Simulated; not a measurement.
System: AlNi, space group Cmmm (No. 65).

Structure:
```
CELL_PARAMETERS angstrom
1.93869 -1.95319 0.00000
1.93869 1.95319 0.00000
0.00000 0.00000 3.09943
ATOMIC_POSITIONS crystal
Al 0.00000 0.00000 0.00000
Ni 0.50000 0.50000 0.50000
```

Computed with an electronic-structure code: all atoms of one element of a crystal moved along a line, all else fixed, by plane-wave density functional theory with PAW datasets, free energies less that of the undisturbed cell, pressure positive in compression; scalar-relativistic. Level: r2SCAN, no spin polarisation.

```
       setting                              value
   wave cutoff                             500 eV
        k mesh                           18×18×16
   occupations                           Gaussian
smearing width                            0.15 eV
       k shift             (0, 0, 0) (mesh steps)
         start                           as given
 moved element                                 Ni
     direction  (1, 0, 0) (Cartesian unit vector)
```

The points at displacement −0.075, −0.025, 0.05 and 0.1 follow from computed ones by symmetry.

Predict the energy change, force along the direction (sum over moved atoms) and pressure against displacement. The displacement takes the values −0.1000, −0.0750, −0.0500, −0.0250, 0.0000, 0.0250, 0.0500, 0.0625, 0.0750, 0.0875, 0.1000 Å.

The energy rises on both sides of the starting structure, which is therefore the lowest of these points. The energy change is 0.0312 eV/cell at displacement −0.1000 Å and 0.0312 eV/cell at 0.1000 Å; the lowest computed point is at displacement 0.0000 Å (0.0000 eV/cell). The force along the direction (sum over moved atoms) falls from 0.63 eV/Å at displacement −0.1000 Å to −0.63 eV/Å at 0.1000 Å, and changes sign near 0.000 Å. The pressure goes from 1.299 GPa at displacement −0.1000 Å to 1.299 GPa at 0.1000 Å, not monotonically, with a low of 0.662 GPa at 0.0000 Å.

```json
{"displacement (Å)": "-0.1000", "energy change (eV/cell)": "0.0312", "force along the direction (sum over moved atoms) (eV/Å)": "0.63", "pressure (GPa)": "1.299"}
{"displacement (Å)": "-0.0750", "energy change (eV/cell)": "0.0175", "force along the direction (sum over moved atoms) (eV/Å)": "0.47", "pressure (GPa)": "1.020"}
{"displacement (Å)": "-0.0500", "energy change (eV/cell)": "0.0078", "force along the direction (sum over moved atoms) (eV/Å)": "0.31", "pressure (GPa)": "0.821"}
{"displacement (Å)": "-0.0250", "energy change (eV/cell)": "0.0019", "force along the direction (sum over moved atoms) (eV/Å)": "0.16", "pressure (GPa)": "0.702"}
{"displacement (Å)": "0.0000", "energy change (eV/cell)": "0.0000", "force along the direction (sum over moved atoms) (eV/Å)": "0.00", "pressure (GPa)": "0.662"}
{"displacement (Å)": "0.0250", "energy change (eV/cell)": "0.0019", "force along the direction (sum over moved atoms) (eV/Å)": "-0.16", "pressure (GPa)": "0.702"}
{"displacement (Å)": "0.0500", "energy change (eV/cell)": "0.0078", "force along the direction (sum over moved atoms) (eV/Å)": "-0.31", "pressure (GPa)": "0.821"}
{"displacement (Å)": "0.0625", "energy change (eV/cell)": "0.0122", "force along the direction (sum over moved atoms) (eV/Å)": "-0.39", "pressure (GPa)": "0.910"}
{"displacement (Å)": "0.0750", "energy change (eV/cell)": "0.0175", "force along the direction (sum over moved atoms) (eV/Å)": "-0.47", "pressure (GPa)": "1.020"}
{"displacement (Å)": "0.0875", "energy change (eV/cell)": "0.0239", "force along the direction (sum over moved atoms) (eV/Å)": "-0.55", "pressure (GPa)": "1.149"}
{"displacement (Å)": "0.1000", "energy change (eV/cell)": "0.0312", "force along the direction (sum over moved atoms) (eV/Å)": "-0.63", "pressure (GPa)": "1.299"}
```

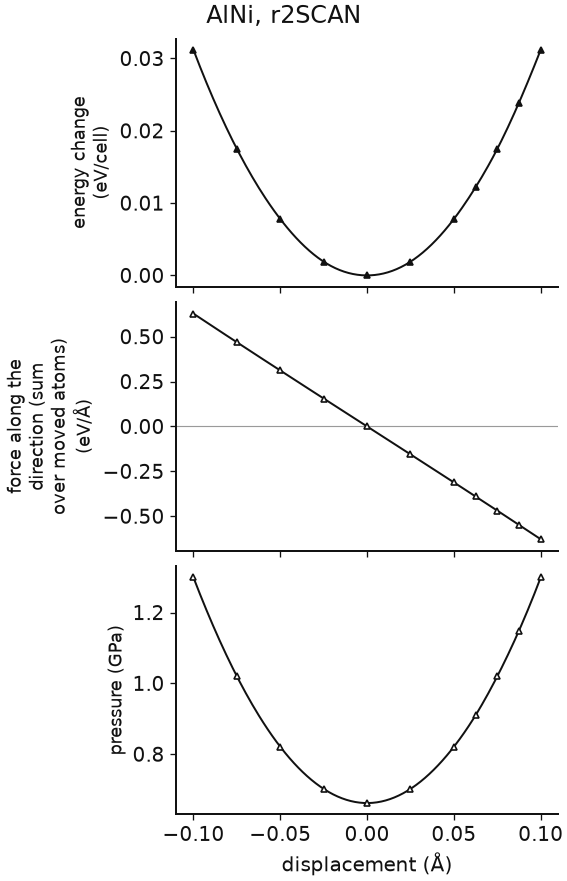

Keep in mind: no spin polarisation, a magnetic state may lie lower; reference crystal is not relaxed.

Time and hardware: 7 of the runs behind this (r2SCAN single point; inputs of 2 atoms) took 91 s to 2.9 min of wall time each (median 2.7 min), on one thread of Intel Xeon at 2.5 GHz (Skylake/Cascade Lake). Launch command: `dft run input.yaml --threads 1 --pin off --max-ram 2560MiB --backend cpu --events-out ev --progress --plain --runs-dir out`. The hosts were shared with other jobs. The program was a development build.
